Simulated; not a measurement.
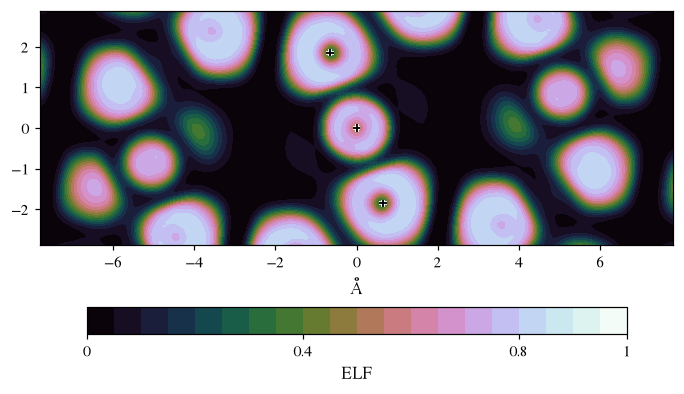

The ELF on a plane through atoms (crosses mark nuclei in the plane).

These are results of an electronic-structure code, DFT PBE+D3(BJ), scalar-relativistic, plane waves, PAW, not measurements.

Candidates:
A. TiO₂, a = 2.97 Å, b = 2.97 Å, c = 14.61 Å, α = 90.00°, β = 90.00°, γ = 120.00°. Space group R-3m; a cell that goes back to a database of computed crystals (as listed there, or changed since), not necessarily the ambient phase; computed without spin polarisation; PAW files of the earlier set (soft_1).
B. B₄SeN₄ (slab), a = 5.02 Å, b = 5.02 Å, c = 15.50 Å, α = 90.00°, β = 90.00°, γ = 120.00°. A point of a scan over the structure, not its minimum; PAW files of the earlier set (soft_1); spin-polarised.

### Which system is this?

Candidate A: TiO₂ on the (111) plane of the conventional cell, which holds Ti and O. Ti–O (1.97 Å): the ELF peaks at about 0.80 in the valence shell of O, 0.6 Å from its nucleus, and is about 0.20 at the midpoint: no localised pair shows between them.

Wall times: PBE+D3(BJ) cell relaxation (3 atoms), 41 s; PBE+D3(BJ) relaxation (9 atoms), 12 min. They ran on one thread of Arm Neoverse N1. This isn't a like-for-like benchmark. The hosts were shared, and the program was a development build.
